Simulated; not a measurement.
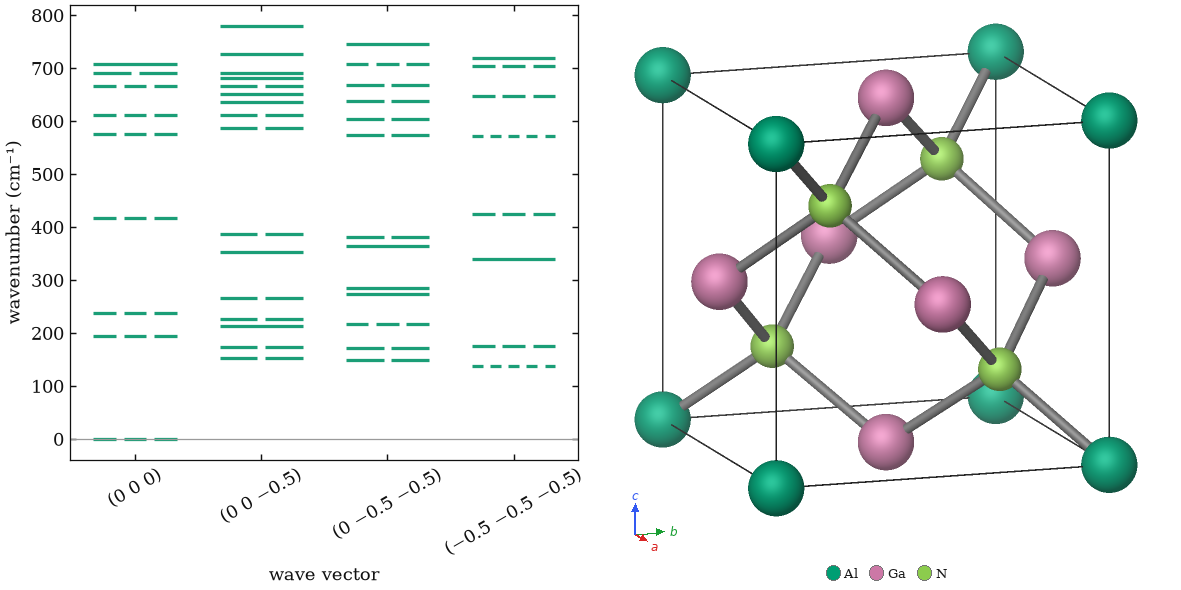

The picture above shows the phonon frequencies at several wave vectors (in fractions of the reciprocal vectors of the given cell) for AlGa₃N₄, space group P-43m (No. 215). Imaginary frequencies are drawn as negative. The cell is drawn beside the plot.

The given structure:
```
CELL_PARAMETERS angstrom
4.42697 0.00000 0.00000
0.00000 4.42697 0.00000
0.00000 0.00000 4.42697
ATOMIC_POSITIONS crystal
Al 0.00000 0.00000 0.00000
Ga 0.50000 0.50000 0.00000
Ga 0.50000 0.00000 0.50000
Ga 0.00000 0.50000 0.50000
N 0.75482 0.75482 0.24518
N 0.75482 0.24518 0.75482
N 0.24518 0.75482 0.75482
N 0.24518 0.24518 0.24518
```

Computed with an electronic-structure code: harmonic phonon frequencies at the irreducible points of a q mesh with atoms at rest in the given cell, q in fractions of the reciprocal cell vectors, no long-range term at q = 0, imaginary frequencies are negative, the first points where there are many; plane waves with PAW datasets. Level: LDA, no spin polarisation.

- wave cutoff: 420 eV
- k mesh: 6×6×6
- occupations: fixed
- pressure: 0 GPa
- phonon method: linear response
- q mesh: 2×2×2

Q: Are there unstable modes?

A: No frequency is imaginary, so the structure is stable to these displacements at the wave vectors computed.

Q: What is the highest frequency?

A: The highest mode among the wave vectors computed lies at 780.0 cm⁻¹, at (0 0 −0.5) (at the zone centre itself the field of polar modes is left out).

Limits of the calculation: response not fully shown to be converged on the k mesh; phonon interpolation lacks quadrupole term.

The LDA phonon run behind this took 4.6 min on 4 threads of Arm Neoverse V1, with a peak memory of 1.8 GiB. The command was `dft run input.yaml --threads 4 --pin off --max-ram 12288MiB --backend cpu --events-out ev --progress --plain --runs-dir out`. The host was shared, and the program was a development build.
